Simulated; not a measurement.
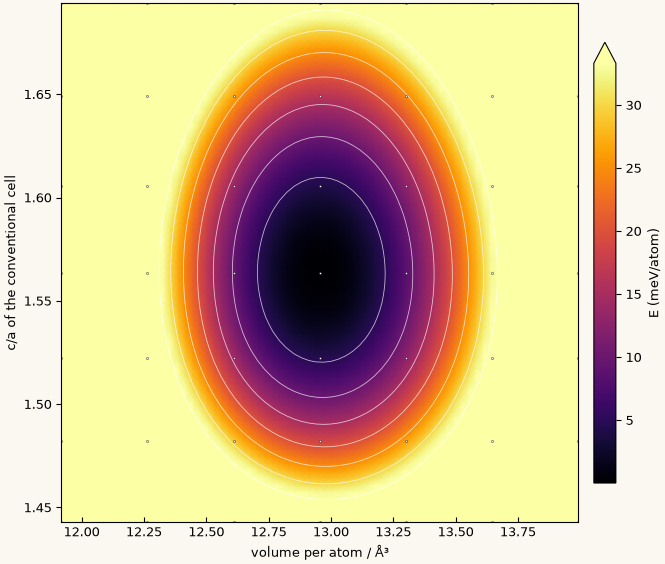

Ta₂N (P-3m1, No. 164; 3 atoms in the cell). The energy is mapped over volume and the cell's shape. The first coordinate is: volume per atom; the second: c/a of the conventional cell. Nothing is relaxed (fractional coordinates fixed). Grid: 7 × 7 points. Points are written as (first, second). Energies: meV/atom, counted from the lowest grid point. Method: DFT LDA, scalar-relativistic, plane waves, PAW. Settings: cutoff 520 eV, k-mesh 18×18×10 in the order of the run's cell vectors, gaussian smearing 0.15 eV, no spin polarisation.

The picture shows a smooth colour map with a few white contour lines, dots at the grid points, one colour for all values above the top of the scale. Between grid points the surface is interpolated.

> Estimate the position of the minimum and the force constants in these coordinates.

The interpolated minimum is at volume per atom ≈ 12.955 Å³, c/a of the conventional cell ≈ 1.563. The curvatures there are about 0.46 eV/(Å³)² and 15 eV, with a cross term of about 0 eV/Å³ (per cell of 3 atoms). Round the minimum the two coordinates are nearly uncoupled.

PAW datasets: the set soft_1.

The run behind this (3 atoms in its input) took 13 min of wall time on 2 threads of Arm Neoverse N1. Command: `dft run input.yaml --threads 2 --pin off --max-ram 4096MiB --backend cpu --events-out ev --progress --plain --runs-dir out`. The host was shared, and the program was a development build.
